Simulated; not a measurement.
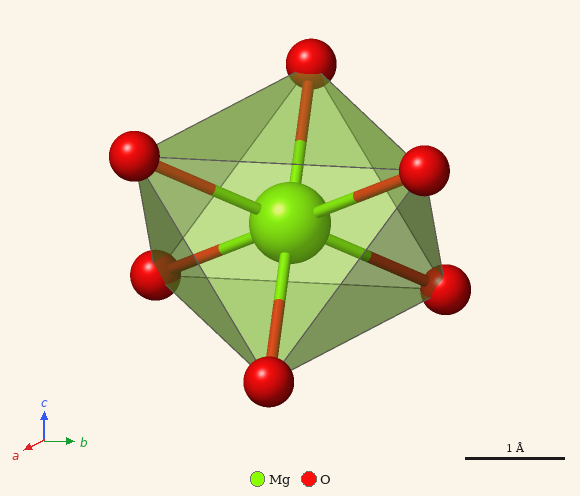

Coordination of Mg in MgH₂O₂ (P-3m1). Shape measures S are computed against regular polyhedra or, for capped shapes, the nearer of the equal-edge and equal-bond forms. Source: coordinates from a relaxation (final pressure about 15 GPa) with the program, DFT LDA, scalar-relativistic, plane waves, PAW.

> What geometry does the central atom have?

MgO6: a slightly distorted octahedron (coordination number 6, S = 0.59; next best trigonal prism, S = 16.5).

> Does the central atom sit at the centroid of its ligands?

Yes, to within 0.01 Å; the site symmetry is -3m.

> How long are the bonds?

6 × Mg–O 2.00 Å. The next neighbour, not counted, lies at 2.64 Å.

Cost: the LDA elastic-constant run behind this (5 atoms in its input) needed 2.1 min of wall time on one thread of Arm Neoverse N1. The host was shared, and the program was a development build.
